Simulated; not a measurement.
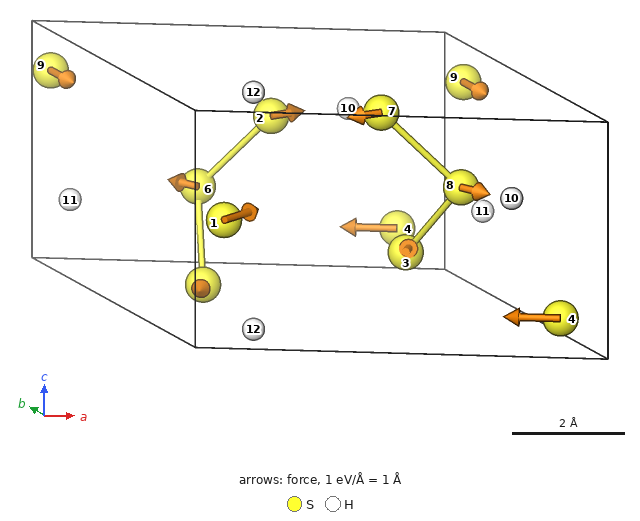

Starting geometry of crystalline HS3 (set up in P3_221) (coarse preliminary run) with the computed forces as orange arrows. Style: ball-and-stick. Shown: the cell of the calculation, slightly off an axis.

Case: 3 H put on empty site 1 of 1 host cells, relaxed.

Theory: DFT PBE+D3(BJ), scalar-relativistic, plane waves, PAW. Set-up: plane-wave cutoff 420 eV; k-point mesh 3 × 3 × 4; occupations gaussian; smearing width 0.1 eV; no spin polarisation; cell and atoms relaxed; force threshold 0.0325 eV/Å; at most 70 steps.

**Is this structure relaxed? If not, where do the atoms go?**

It isn't relaxed: the largest force vector, on S atoms, is 1.05 eV/Å. The final displacements have little in common with the starting forces (cosine between the two patterns 0.21). Over 9 accepted moves (11 points after the start) the energy falls by 179 meV per atom. Largest force component: 1.1 eV/Å at the start, 0.01 eV/Å at the end. The pressure goes from −0.18 to 0.02 GPa. The line search rejected the trial step at point 9 of the run, counted from 0. The SCF was repeated once at an unchanged geometry on a basis and grid sized afresh for the cell, which shifted the energy by 0.2 meV per atom at most. The largest moves relative to the cell, 1.16 Å, are those of H atoms. Largest moves by element: H 1.16 Å, S 0.33 Å. The drawn cell changes as follows: a = b 7.464 → 7.215 Å (−3.3 %), c 4.379 → 4.409 Å (+0.7 %); the volume changes by −5.9 %. Near-neighbour distances that change, for instance: H–S 2.331 → 1.640 Å, S–S 2.071 → 2.244 Å, S–S 2.083 → 2.105 Å. New near contacts form: H–S (2.33 → 1.64 Å). Bond angles that change, for instance: S–S–S 104.2° → 98.3°. The space group stays P3_221 (No. 154).

Timing: the PBE+D3(BJ) cell relaxation behind this (12 atoms in its input) took 52 s (wall time) on 2 threads of Arm Neoverse V1, with a peak memory of 0.44 GiB. Launch command: `dft run input.yaml --threads 2 --pin off --max-ram 5120MiB --backend cpu --events-out ev --progress --plain --runs-dir out`. The machine was shared, and the program was a development build.
